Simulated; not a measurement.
# Mending a single-point calculation on Cu$_{2}$O

System: Cu$_{2}$O (Pn-3m, 6 atoms in the cell).
Method of run A: DFT, PBE, PAW, plane waves, scalar-relativistic, spin-polarised.

The structure derives from an entry of the Crystallography Open Database. The run did not end well. Text and figures count atoms from 1; the logs count them from 0 in places.

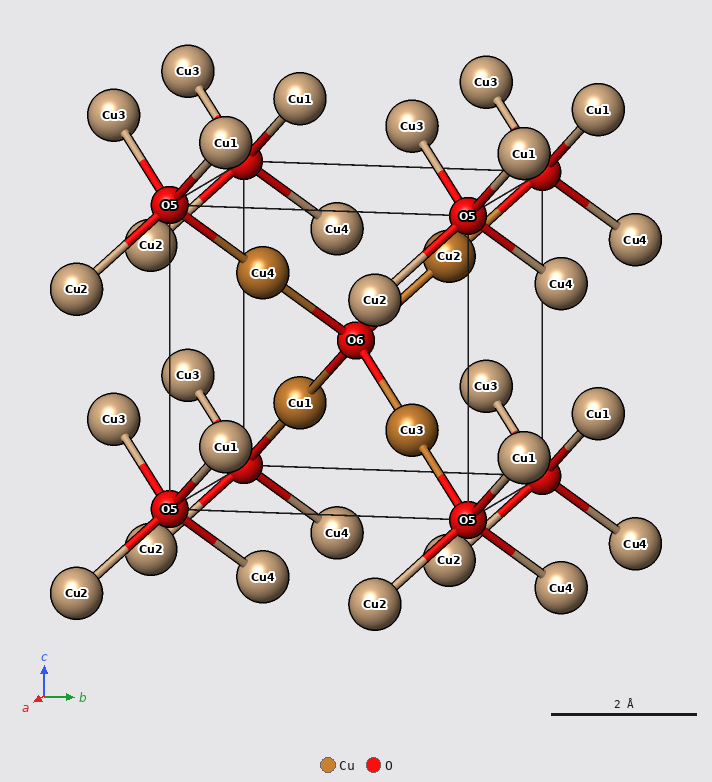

**Figure 1.** The structure as given in the input (ball-and-stick view of the cell of the calculation, seen slightly off an axis; neighbours outside the cell are drawn fainter; atoms are numbered from 1 in the order of the input). An atom can appear more than once, as a periodic image. Near neighbours in the periodic cell (some may lie outside the picture): Cu has 2 O at 1.85 Å; O has 4 Cu at 1.85 Å.

Input file, run A:
```yaml
crystal:
  lattice:
    - [4.2685, 0.0, 0.0]
    - [0.0, 4.2685, 0.0]
    - [0.0, 0.0, 4.2685]
  atoms:
    - { symbol: Cu, position: [0.25, 0.25, 0.25], spin: 1.0 }
    - { symbol: Cu, position: [0.25, 0.75, 0.75], spin: 1.0 }
    - { symbol: Cu, position: [0.75, 0.75, 0.25], spin: -1.0 }
    - { symbol: Cu, position: [0.75, 0.25, 0.75], spin: -1.0 }
    - { symbol: O, position: [0.0, 0.0, 0.0] }
    - { symbol: O, position: [0.5, 0.5, 0.5] }
magnetization:
  spin_polarized: true
hamiltonian:
  xc: pbe
  pseudopotentials: { kind: paw }
basis:
  ecutwfc: 420
kpoints:
  mp_grid: { grid: [6, 6, 6] }
scf:
  occupations: { method: fermi_dirac, width: 0.05 }
  lower_state_search: "off"
  max_iter: 12
output:
  forces: true
  stress: true
```

Launched with:
```bash
dft run input.yaml --threads 2 --pin off --max-ram 5120MiB --backend cpu --events-out ev --progress --plain --runs-dir out
```

Hardware: 2 threads of Arm Neoverse V1, 24 GiB of memory available, shared host.

Output, shortened to warnings, some set-up lines, iterations and results (run A):
```
Error: did not converge after 12 iterations: dr2 = 9.48e-5 (threshold 1.00e-7), under the density mixer `msr1`, which `scf.mixing.algorithm: auto` chose by the deck's other keys (type `scf.mixing.algorithm: msr1` to keep it); raise `scf.max_iter`, which need not help a stalled SCF, or adjust the mixing (`scf.mixing`) or, under a smearing, its width (`scf.occupations.width`, in either direction: …
Basis set: ecut = 420 eV, 1503 PW (Γ), exchange–correlation on 60×60×60 points (8 copies of the dense FFT grid, shifted against one another)
Symmetry: 8 space group operations
k-points: 52 of 216
Initial density: superposition of atomic densities (chi_scale 0.1, normalization cell, long waves kept (reshape's long-wave potential 0.00 eV rms))
[...]
SCF iter   1: F=—  HF=-27632.263712 eV  |F-HF|=—  |Δ(HF+E_count)|=         —  Δρ=1.01e-1 (↑1.01e-1 ↓1.01e-1)  dr2=2.03e0  dr2_m=6.33e0  M=-0.000 μB ∫|m|=0.667 μB  β_m=0.30  …
SCF iter   2: F=—  HF=-27632.482122 eV  |F-HF|=—  |Δ(HF+E_count)|=   2.18e-1  Δρ=7.28e-2 (↑7.28e-2 ↓7.28e-2)  dr2=5.18e-1  dr2_m=3.51e0  M=-0.000 μB ∫|m|=0.537 μB  β_m=0.30  …
SCF iter   3: F=—  HF=-27632.735285 eV  |F-HF|=—  |Δ(HF+E_count)|=   2.53e-1  Δρ=5.28e-2 (↑5.28e-2 ↓5.28e-2)  dr2=1.51e-1  dr2_m=1.92e0  M=0.000 μB ∫|m|=0.447 μB  β_m=0.30  …
SCF iter   4: F=—  HF=-27632.848751 eV  |F-HF|=—  |Δ(HF+E_count)|=   1.13e-1  Δρ=3.93e-2 (↑3.93e-2 ↓3.93e-2)  dr2=6.03e-2  dr2_m=1.08e0  M=-0.000 μB ∫|m|=0.360 μB  β_m=0.30  …
SCF iter   5: F=—  HF=-27632.893592 eV  |F-HF|=—  |Δ(HF+E_count)|=   4.48e-2  Δρ=2.93e-2 (↑2.93e-2 ↓2.93e-2)  dr2=2.68e-3  dr2_m=6.12e-1  M=0.000 μB ∫|m|=0.288 μB  β_m=0.30  …
SCF iter   6: F=—  HF=-27632.929121 eV  |F-HF|=—  |Δ(HF+E_count)|=   3.55e-2  Δρ=2.22e-2 (↑2.21e-2 ↓2.22e-2)  dr2=1.74e-3  dr2_m=3.49e-1  M=-0.000 μB ∫|m|=0.232 μB  β_m=0.30  …
SCF iter   7: F=—  HF=-27632.952036 eV  |F-HF|=—  |Δ(HF+E_count)|=   2.29e-2  Δρ=1.68e-2 (↑1.68e-2 ↓1.68e-2)  dr2=1.58e-3  dr2_m=2.00e-1  M=0.000 μB ∫|m|=0.186 μB  β_m=0.30  …
SCF iter   8: F=—  HF=-27632.962625 eV  |F-HF|=—  |Δ(HF+E_count)|=   1.06e-2  Δρ=1.27e-2 (↑1.27e-2 ↓1.27e-2)  dr2=5.84e-4  dr2_m=1.15e-1  M=-0.000 μB ∫|m|=0.151 μB  β_m=0.65  …
SCF iter   9: F=—  HF=-27632.978104 eV  |F-HF|=—  |Δ(HF+E_count)|=   1.55e-2  Δρ=6.70e-4 (↑6.70e-4 ↓5.95e-4)  dr2=3.64e-4  dr2_m=1.46e-4  M=0.000 μB ∫|m|=0.023 μB  β_m=0.67  …
SCF iter  10: F=—  HF=-27632.978441 eV  |F-HF|=—  |Δ(HF+E_count)|=   3.37e-4  Δρ=9.96e-4 (↑9.49e-4 ↓9.96e-4)  dr2=1.55e-3  dr2_m=3.93e-5  M=-0.000 μB ∫|m|=0.012 μB  β_m=0.53  …
SCF iter  11: F=—  HF=-27632.978180 eV  |F-HF|=—  |Δ(HF+E_count)|=   2.61e-4  Δρ=4.14e-4 (↑4.04e-4 ↓4.14e-4)  dr2=2.39e-4  dr2_m=2.51e-5  M=-0.000 μB ∫|m|=0.009 μB  β_m=0.76  …
SCF iter  12: F=—  HF=-27632.978212 eV  |F-HF|=—  |Δ(HF+E_count)|=   3.13e-5  Δρ=2.69e-4 (↑1.73e-4 ↓2.69e-4)  dr2=9.48e-5  dr2_m=2.16e-6  M=-0.000 μB ∫|m|=0.003 μB  β_m=0.51  …
Error: did not converge after 12 iterations: dr2 = 9.48e-5 (threshold 1.00e-7), under the density mixer `msr1`, which `scf.mixing.algorithm: auto` chose by the deck's other keys (type `scf.mixing.algorithm: msr1` to keep it); raise `scf.max_iter`, which need not help a stalled SCF, or adjust the …
```

What went wrong, and how is the input to be mended?

The run did not converge: “did not converge after 12 iterations: dr2 = 9.48e-5 (threshold 1.00e-7), under the density mixer `msr1`, which `scf.mixing.algorithm: auto` chose by the deck's other keys (type `scf.mixing.algorithm: msr1` to keep it) …” Its last values aren't those of a finished run. Likely cause: The residual was still falling when the limit of 12 iterations cut the run off.

A run of the same system that converges differs from this input as follows (lines with − go, lines with + come):
```diff
-  max_iter: 12
```

Output, shortened to warnings, some set-up lines, iterations and results (run B):
```
WARN: the starting moments were not kept: the SCF closed with an absolute magnetisation of 9.2e-6 μB, where they sum to 4 μB in size (4 sites). That is at most 0.1 of that sum. Measured as dr2_m measures the in/out step, that magnetisation stands 1.6e-11 eV from none, at or under the dr2_threshold of 1.0e-7 eV: it is no larger than a step whose dr2_m would equal this threshold. The system may …
Basis set: ecut = 420 eV, 1503 PW (Γ), exchange–correlation on 60×60×60 points (8 copies of the dense FFT grid, shifted against one another)
Symmetry: 8 space group operations
k-points: 52 of 216
Initial density: superposition of atomic densities (chi_scale 0.1, normalization cell, long waves kept (reshape's long-wave potential 0.00 eV rms))
[...]
SCF iter   1: F=—  HF=-27632.263712 eV  |F-HF|=—  |Δ(HF+E_count)|=         —  Δρ=1.01e-1 (↑1.01e-1 ↓1.01e-1)  dr2=2.03e0  dr2_m=6.33e0  M=-0.000 μB ∫|m|=0.667 μB  β_m=0.30  …
SCF iter   2: F=—  HF=-27632.482122 eV  |F-HF|=—  |Δ(HF+E_count)|=   2.18e-1  Δρ=7.28e-2 (↑7.28e-2 ↓7.28e-2)  dr2=5.18e-1  dr2_m=3.51e0  M=-0.000 μB ∫|m|=0.537 μB  β_m=0.30  …
SCF iter   3: F=—  HF=-27632.735285 eV  |F-HF|=—  |Δ(HF+E_count)|=   2.53e-1  Δρ=5.28e-2 (↑5.28e-2 ↓5.28e-2)  dr2=1.51e-1  dr2_m=1.92e0  M=0.000 μB ∫|m|=0.447 μB  β_m=0.30  …
SCF iter   4: F=—  HF=-27632.848751 eV  |F-HF|=—  |Δ(HF+E_count)|=   1.13e-1  Δρ=3.93e-2 (↑3.93e-2 ↓3.93e-2)  dr2=6.03e-2  dr2_m=1.08e0  M=-0.000 μB ∫|m|=0.360 μB  β_m=0.30  …
SCF iter   5: F=—  HF=-27632.893592 eV  |F-HF|=—  |Δ(HF+E_count)|=   4.48e-2  Δρ=2.93e-2 (↑2.93e-2 ↓2.93e-2)  dr2=2.68e-3  dr2_m=6.12e-1  M=0.000 μB ∫|m|=0.288 μB  β_m=0.30  …
[... 8 lines ...]
SCF iter  14: F=—  HF=-27632.978197 eV  |F-HF|=—  |Δ(HF+E_count)|=   1.37e-6  Δρ=2.76e-5 (↑2.49e-5 ↓2.76e-5)  dr2=8.90e-7  dr2_m=9.15e-8  M=-0.000 μB ∫|m|=0.001 μB  β_m=0.84  …
SCF iter  15: F=-27632.978197 eV  HF=-27632.978197 eV  |F-HF|=3.85e-8  |Δ(HF+E_count)|=   1.53e-7  Δρ=5.81e-6 (↑5.81e-6 ↓4.81e-6)  dr2=4.74e-8  dr2_m=7.53e-9  M=-0.000 μB …
SCF iter  16: F=-27632.978197 eV  HF=-27632.978197 eV  |F-HF|=2.14e-9  |Δ(HF+E_count)|=   1.90e-8  Δρ=1.17e-6 (↑1.15e-6 ↓1.17e-6)  dr2=2.21e-9  dr2_m=2.26e-10  M=-0.000 μB …
SCF iter  17: F=-27632.978197 eV  HF=-27632.978197 eV  |F-HF|=1.06e-10  |Δ(HF+E_count)|=   2.21e-9  Δρ=5.01e-7 (↑5.01e-7 ↓4.06e-7)  dr2=5.42e-10  dr2_m=2.51e-11  M=-0.000 μB …
SCF 1 converged in 17 iterations: F = -27632.978197 eV  dr2 = 5.42e-10
SCF converged after 17 iterations
Magnetization: -0.0000 μB (44.0000 up, 44.0000 down)
Absolute magnetization: 0.0000 μB (∫|ρ↑−ρ↓|, with the PAW one-centre terms)
Spin contamination: 0.0000 ħ² per cell (⟨S²⟩ above its minimum at these occupations)
Per-site moments (μB) at R_I (Å): [(8.909664418691929e-7, 0.7624298211861121), (8.909664418644766e-7, 0.762429821186112), (-9.145024122852957e-7, 0.762429821186112), (-9.14502412126579e-7, 0.762429821186112), (-2.446503300976245e-9, 0.762429821186112), (-2.4465036821292754e-9, 0.7624298211861121)]
Free energy (F): -27632.978197 eV
Harris-Foulkes:  -27632.978197 eV  (|F-HF|=1.06e-10)
Internal energy: -27632.978102 eV  (E = F + TS)
E sigma→0 (E₀):  -27632.978150 eV
Entropy (-TS):   -0.000095 eV (-0.016 meV/atom)
Fermi energy:    11.203455 eV
--- Per-component energies (eV) ---
  E_band       = -1837.519490
  E_kinetic    = 1544.494506
  E_local      = -19781.265019  (includes V_loc(G=0)·N_el)
  E_nonlocal   = 1676.256866
  E_hartree    = 8633.570133
  E_xc         = -498.538072
  E_vxc        = -640.850708  (∫ρ·V_xc dr)
  E_paw        = -6981.637461  (= ΣΔE_a)
  E_vpaw       = -1903.302066  (= ΣTr[D̂ρ^β])
  E_aug_tail   = 0.005763  (compensation charges beyond the density's cutoff)
  E_ewald      = -12225.864819
  E_smearing   = -0.000095  (= −TS)
  E_closure    = 0.000000  (closes the sum)
  Σ components = -27632.978197   (vs F -27632.978197, Δ=0.00e0)
--- Forces (eV/Å), atoms counted from 1 ---
  atom   1  Cu     0.00000000     0.00000000     0.00000000
  atom   2  Cu     0.00000000     0.00000000     0.00000000
  atom   3  Cu     0.00000000    -0.00000000    -0.00000000
  atom   4  Cu     0.00000000    -0.00000000    -0.00000000
  atom   5  O      0.00000504    -0.00000000     0.00000000
  atom   6  O     -0.00000504    -0.00000000    -0.00000000
  max |Σ_I F_I| component: 6.94e-18 eV/Å
--- Stress (GPa, compression-positive) ---
        2.469467       0.000000       0.000000
        0.000000       2.469467      -0.000017
        0.000000      -0.000017       2.469467
  P = ⅓ Tr σ = 2.4695 GPa (24.695 kbar)
```

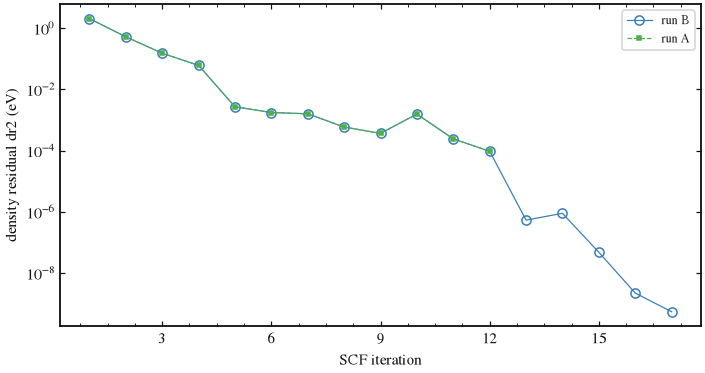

**Figure 2.** Convergence of the two runs: density residual dr2 against the SCF iteration. Run B takes 17 iterations in all, and run A stops after 12.

The two runs side by side:

```tsv
quantity	run A	run B
outcome	not converged	converged
free energy per atom (eV)	–	−4605.4964
net moment of the cell (μB)	–	0.00
absolute moment of the cell (μB)	–	0.00
pressure (GPa)	–	2.47
volume per atom (Å³)	–	12.96
largest force (eV/Å)	–	0.000
SCF iterations	–	17
irreducible k-points	–	52
plane waves at Γ	–	1503
wall time (shared host)	16 s	23 s
```

Notes on run B: Warnings of the run: starting moments were lost or changed.
